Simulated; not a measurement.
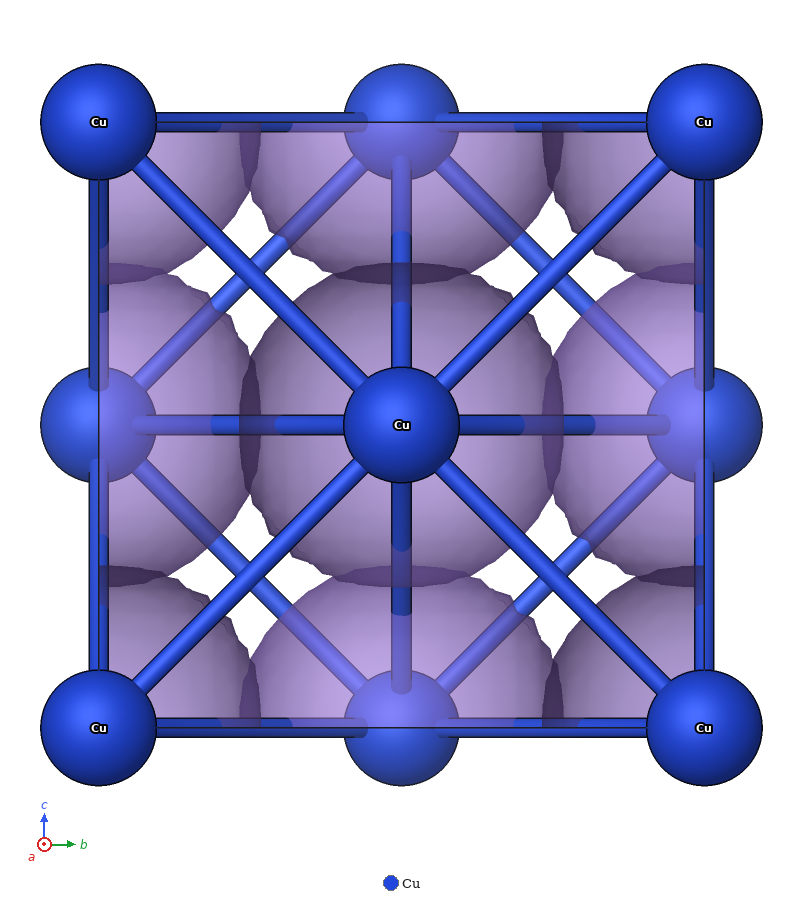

Figure. Cu. Isosurface of the valence charge density (pseudo) at 0.4 e/Å³ (purple), seen along the a axis. Sticks mark near contacts.

Space group Fm-3m.

The calculation used Kohn-Sham DFT of a periodic cell, HSE06, built-in PAW.

Q: Which contacts does the surface bridge?

A: At this value the density breaks into separate islands; it holds about 90 % of the electrons treated as valence (semicore included). It bridges none of the near contacts. It is pinched off along the shortest Cu–Cu (2.56 Å) contacts. On the grid the lowest density along these lines, outside the cores, is 0.26 e/Å³ (Cu–Cu, 2.56 Å).

The HSE06 band structure behind this needed 50 s of wall time on 2 threads of Intel Xeon 6975P-C (Granite Rapids), with a peak memory of 0.66 GiB. The host was shared with other jobs. The program was a development build.
